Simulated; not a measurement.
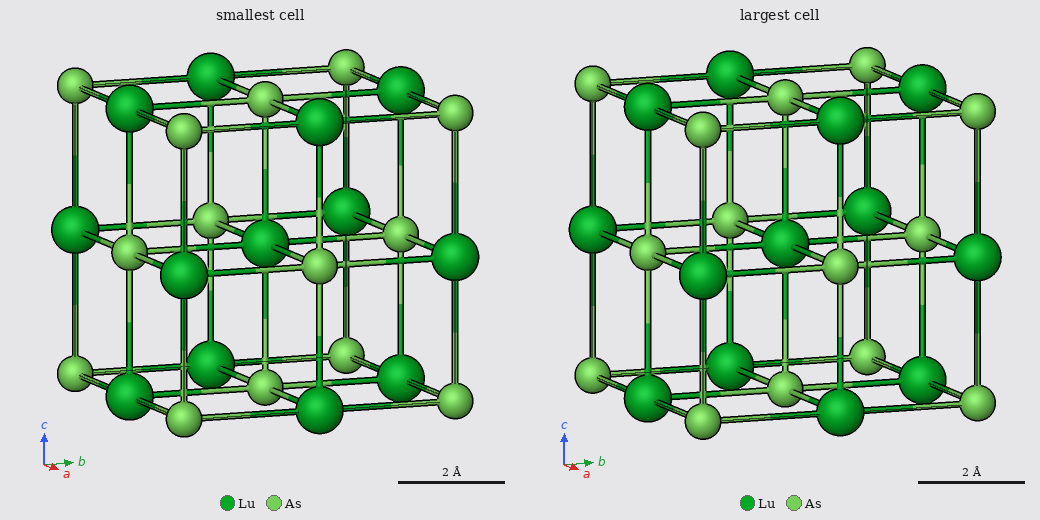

LuAs, rock salt (NaCl type), space group Fm-3m (No. 225), relaxed (cell and atoms, zero pressure) with four choices of dispersion term on top of PBEsol; the smallest and the largest of the relaxed conventional cells are drawn to one scale (sticks follow a distance rule). The start was a structure listed in the Materials Project.

Alike in all runs: unnamed code; functional PBEsol; potentials built-in PAW; cutoff 420 eV; k mesh 8 × 8 × 8 on the run's cell of 2 atoms; occupations fermi-dirac, width 0.05 eV; no spin polarisation; no spin-orbit coupling. All runs are metallic.

| level | volume (Å³/atom) | a (Å) |
| --- | --- | --- |
| D4 | 21.72 | 5.581 |
| none | 22.08 | 5.611 |
| D3(BJ) | ? | ? |
| D3(BJ)-ATM | 21.38 | 5.551 |

### Fill in the row of D3(BJ).

Volume 21.25 Å³/atom; a 5.540 Å. That is the smallest volume of all.

### Order the levels by the relaxed volume, smallest first.

D3(BJ) (21.25 Å³/atom), D3(BJ)-ATM (21.38 Å³/atom), D4 (21.72 Å³/atom), none (22.08 Å³/atom). Rows within a few tenths of a per cent can't be told apart.

Caveat: the plane-wave basis is chosen anew once the cell has moved, so the energies of steps on either side of that aren't comparable; pairwise dispersion terms can overbind metals strongly.

Cost: 4 timed runs behind this (inputs of 2 atoms) needed 6.5 to 7.7 s of wall time each, on 2 threads of Arm Neoverse V2. Of these: PBEsol cell relaxation, 6.5 s; PBEsol+D4 cell relaxation, 7 s; PBEsol+D3(BJ) cell relaxation, 7.7 s. The times give a sense of scale, and aren't a controlled comparison. The hosts were shared, and the program was a development build.
